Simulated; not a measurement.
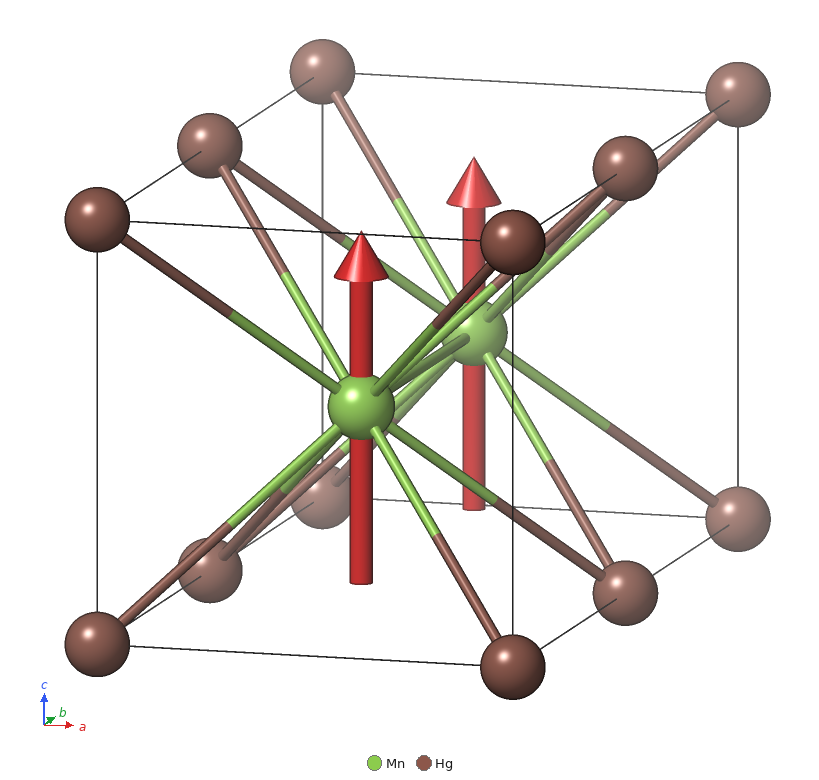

The figure gives a ball-and-stick picture of the atoms, viewed slightly off an axis. The outline marks the simulation cell. Arrows are the site magnetic moments above 0.25 μB; longer means larger, in their computed directions (spin part only); red points roughly along the largest moment (counted as +), blue roughly against it and purple across it. The run used spinors without spin-orbit coupling, so the overall direction is arbitrary.

This is the state reached for MnHg. The numbers come from an electronic-structure code, DFT, PAW plane waves, PBE+U, using a 420 eV plane-wave basis, the zone sampled with 7×4×7 points, Fermi-Dirac smearing of 0.1 eV, U_eff = 3.56 eV on Mn d, spinor wavefunctions.

Name the magnetic order and give the moments.

Answer. Ferromagnetic (within this cell). Site moments: 2 Mn +4.1 μB. The net spin moment of the whole cell is 9.2 μB, including what lies between the atoms and on sites without an arrow.

The structure comes from a structure as deposited in the Crystallography Open Database, scaled to 104.8 % of the listed volume. A relaxation with the program, DFT, PAW plane waves, PBE+U gave the geometry drawn.

The run behind this (4 atoms in its input) took 2.2 min on 2 threads of AMD EPYC 9R45 (Zen 5), with a peak memory of 0.92 GiB. The command was `dft run input.yaml --threads 2 --pin off --max-ram 2560MiB --backend cpu --events-out ev --progress --plain --runs-dir out`. The host was shared with other jobs. The program was a development build.
